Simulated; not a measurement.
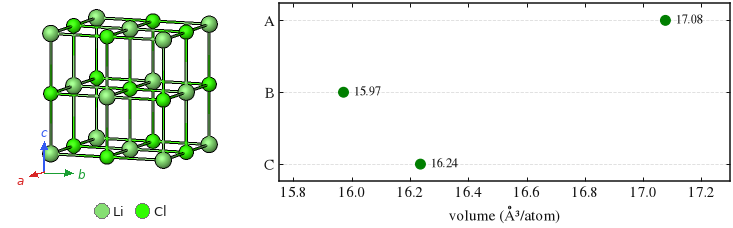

The figure shows the volume by functional for LiCl, space group Fm-3m (No. 225). The labels are replaced by letters. In alphabetical order the cases are: PBE; PBE+D3(BJ); PBEsol. The conventional cell is drawn beside the plot.

The given structure:
```xyz
2
Lattice="0.0000 2.5648 2.5648 2.5648 0.0000 2.5648 2.5648 2.5648 0.0000" Properties=species:S:1:pos:R:3 pbc="T T T"
Li    0.0000    0.0000    0.0000
Cl    2.5648    2.5648    2.5648
```

Method: volume and cell lengths of one structure relaxed by several density functionals; plane waves with PAW datasets, Γ-centred k mesh. All runs: no spin polarisation.

- occupations: Gaussian
- smearing width: 0.02 eV

The space group named is that of the starting cell.

> Which letter stands for which functional?

A: PBE (17.1 Å³/atom); B: PBE+D3(BJ) (16.0 Å³/atom); C: PBEsol (16.2 Å³/atom).

Time and hardware: 3 of the runs behind this (inputs of 2 atoms) took 2.7 to 3 s of wall time each, on one thread of Arm Neoverse V2. The hosts were shared, so the times are rough. The program was a development build.
